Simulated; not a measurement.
GeSb4Te7: several calculations on one system

**1. Relaxation**

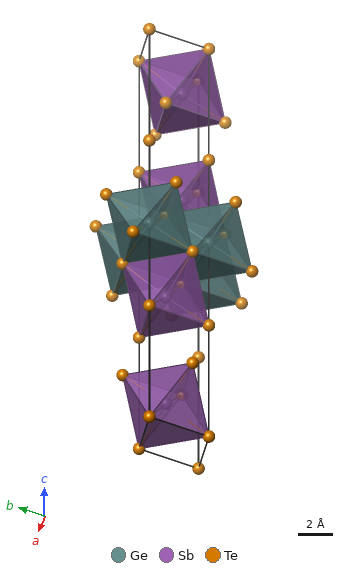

This is the input geometry for a relaxation of a crystal of GeSb₄Te₇ (set up in P-3m1). A polyhedral model of the cell of the calculation, seen from a free direction.

Case: equal strain along all axes, cell held, atoms relaxed: +4.0 %.

Computed with an electronic-structure code, DFT PBE, scalar-relativistic, plane waves, PAW.

Input
```yaml
crystal:
  lattice:
    - [4.4932167705, 0.0, 0.0]
    - [-2.2466083852, 3.8912398679, 0.0]
    - [0.0, 0.0, 25.5525446136]
  atoms:
    - { symbol: Ge, position: [0.0, 0.0, 0.5] }
    - { symbol: Sb, position: [0.6666666667, 0.3333333333, 0.9212969938] }
    - { symbol: Sb, position: [0.3333333333, 0.6666666667, 0.3533270135] }
    - { symbol: Sb, position: [0.3333333333, 0.6666666667, 0.0787030062] }
    - { symbol: Sb, position: [0.6666666667, 0.3333333333, 0.6466729865] }
    - { symbol: Te, position: [0.3333333333, 0.6666666667, 0.8546426232] }
    - { symbol: Te, position: [0.6666666667, 0.3333333333, 0.1453573768] }
    - { symbol: Te, position: [0.0, 0.0, 0.7130291485] }
    - { symbol: Te, position: [0.6666666667, 0.3333333333, 0.4330391081] }
    - { symbol: Te, position: [0.3333333333, 0.6666666667, 0.5669608919] }
    - { symbol: Te, position: [0.0, 0.0, 0.0] }
    - { symbol: Te, position: [0.0, 0.0, 0.2869708515] }
basis:
  ecutwfc: 420
kpoints:
  mp_grid: { grid: [12, 12, 2] }
hamiltonian:
  xc: pbe
scf:
  occupations: { method: gaussian, width: 0.02 }
output:
  forces: true
  stress: true
  eigenvalues: true
relax:
  adjacent_minimum: "off"
  f_tol: 0.008
  max_steps: 40
```

Launched with:
```bash
dft run input.yaml --threads 2 --pin off --max-ram 5120MiB --backend cpu --events-out ev --progress --plain --runs-dir out
```

Where does the relaxation end?

Over 3 accepted moves (4 points after the start) the energy falls by 8.9 meV per atom. The largest force component goes from 0.38 to 0.0033 eV/Å. 1 step only repeated the SCF at the same geometry. The largest moves, 0.20 Å, are those of Te8 and Te12. Te12 goes along +c. Largest moves by element: Te 0.20 Å, Sb 0.13 Å. Ge stays in place. The cell doesn't change. Among the contacts that change: Sb2–Te11 3.282 → 3.239 Å, Sb3–Te9 3.298 → 3.256 Å, Sb2–Te6 3.103 → 3.064 Å, Ge1–Te10 3.108 → 3.075 Å. The space group stays P-3m1 (No. 164). The run took 3.5 min on 2 threads of Oxide Virtual Turin-like Processor (Zen 5), with other jobs on the host, peak memory 1.8 GiB.

After the run, drawn alike:

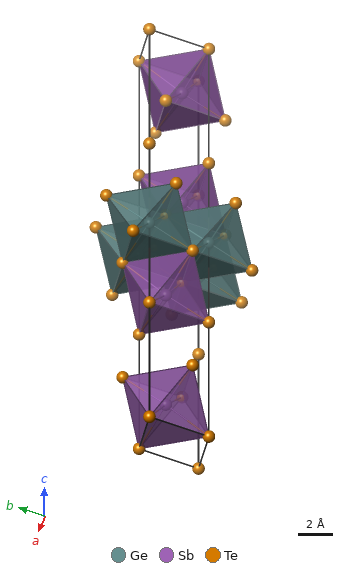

Limits of the set-up: layers or molecules are held without a dispersion correction, so any spacing between them is unreliable.

**2. Relaxation**

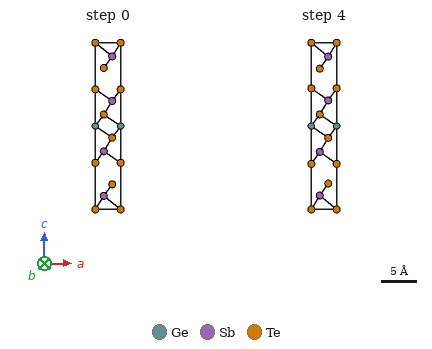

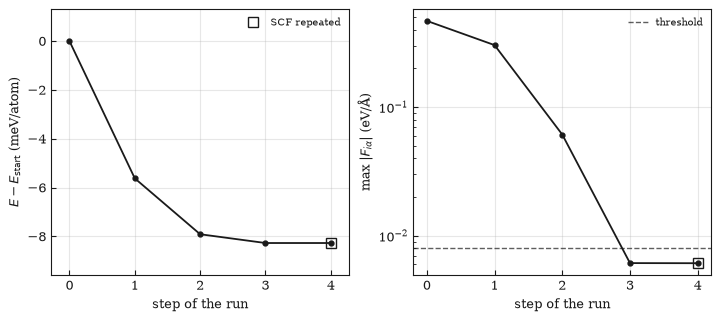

First and last geometry of a relaxation of crystalline GeSb$_{4}$Te$_{7}$ (set up in P-3m1), with the history of the run. Style: ball-and-stick. Shown: the cell of the calculation, along the b axis.

Case: equal strain along all axes, cell held, atoms relaxed: -2.0 %.

Computed with DFT PBE, scalar-relativistic, plane waves, PAW. Set-up: plane-wave cutoff 420 eV; k-point mesh 12 × 12 × 2; occupations gaussian; smearing width 0.02 eV; no spin polarisation; atoms relaxed in a fixed cell; force threshold 0.008 eV/Å; at most 40 steps.

What do the curves and the structures tell?

Answer. It converged. The energy falls by 8.3 meV per atom in 3 accepted moves (4 points after the start). Largest force component: 0.47 eV/Å at the start, 0.0061 eV/Å at the end. 1 step only repeated the SCF at the same geometry. The largest moves, 0.15 Å, are those of Te atoms. By element the largest moves are Te 0.15 Å, Sb 0.08 Å. Ge stays in place. The lattice vectors keep their values. Near-neighbour distances that change, for instance: Sb–Te 2.959 → 2.996 Å, Sb–Te 3.131 → 3.163 Å, Sb–Te 3.146 → 3.175 Å, Ge–Te 2.955 → 2.976 Å. The space group stays P-3m1 (No. 164).

Limits of the set-up: layers or molecules are held without a dispersion correction, so any spacing between them is unreliable.

**3. A change**

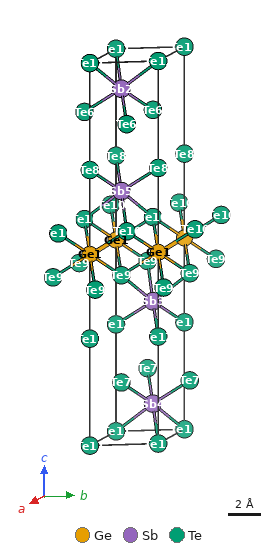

Reference structure: solid GeSb4Te7 (set up in P-3m1). Style: ball-and-stick. Shown: the cell of the calculation, slightly off an axis.

Method: DFT PBE, scalar-relativistic, plane waves, PAW. (plane-wave cutoff 420 eV; k-point mesh 12 × 12 × 2; occupations gaussian; smearing width 0.02 eV; no spin polarisation)

The variant: Equal strain along all axes, +4.0 %, is applied. The cell is then held and the atoms relaxed.

Predict the response.

Answer. The energy rises by 27.4 meV per atom. The pressure goes from 0.0 to −1.8 GPa. The principal stresses (compression positive) are −0.3 GPa along c and −2.6 GPa across it. Cell: a = b 4.320 → 4.493 Å (+4.0 %), c 24.570 → 25.553 Å (+4.0 %). Volume +12.5 %. The largest moves relative to the cell, 0.39 Å, are those of Te8 and Te12. Te12 goes along +c. By element the largest moves are Te 0.39 Å, Sb 0.24 Å. Ge stays in place. Some distances before and after: Ge–Te 3.016 → 3.075 Å, Sb–Te 3.210 → 3.256 Å, Sb–Te 3.195 → 3.239 Å, Sb–Te 3.021 → 3.059 to 3.064 Å. The space group stays P-3m1 (No. 164).

The changed structure in the same view:

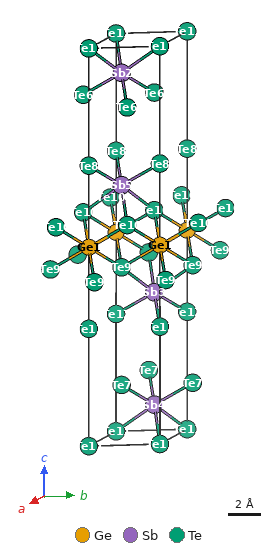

Limits of the set-up: layers or molecules are held without a dispersion correction, so any spacing between them is unreliable.

**4. Series**

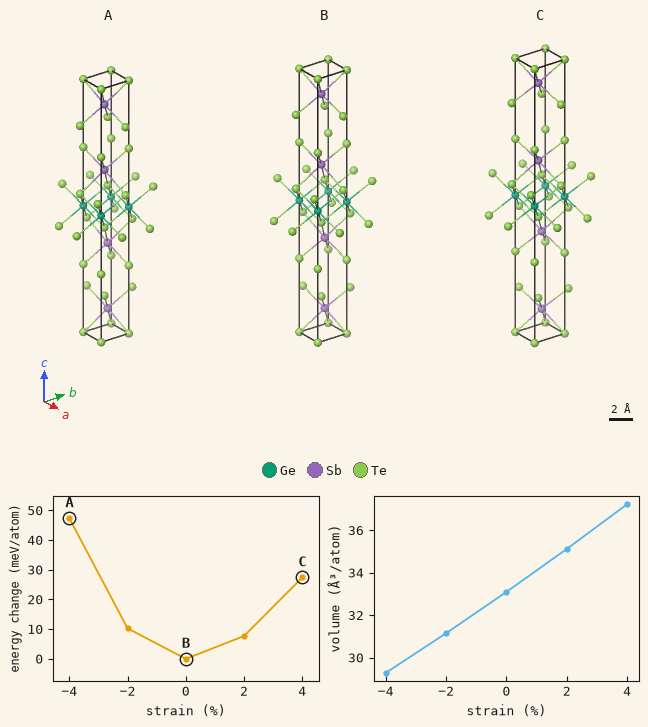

Members of a series of calculations on crystalline GeSb₄Te₇ (set up in P-3m1), marked on the first curve. A ball-and-stick model of the cell of the calculation, seen slightly off an axis.

Method: DFT PBE, scalar-relativistic, plane waves, PAW. Set-up: plane-wave cutoff 420 eV; k-point mesh 12 × 12 × 2; occupations gaussian; smearing width 0.02 eV; no spin polarisation.

Q: Describe the series.

A: Equal strain along all axes, cell held, atoms relaxed. A (strain −4.0 %): energy change 47.4 meV/atom, volume 29.28 Å³ per atom. B (strain 0.0 %): energy change 0.0 meV/atom, volume 33.10 Å³ per atom. C (strain 4.0 %): energy change 27.4 meV/atom, volume 37.23 Å³ per atom. The rest compares A with C. The drawn cell changes as follows: a = b 4.148 → 4.493 Å (+8.3 %), c 23.587 → 25.553 Å (+8.3 %); the volume changes by +27.1 %. Some distances before and after: Ge–Te 2.925 → 3.075 Å, Sb–Te 3.131 → 3.256 Å, Sb–Te 3.119 → 3.239 Å.

Limits of the set-up: layers or molecules are held without a dispersion correction, so any spacing between them is unreliable.
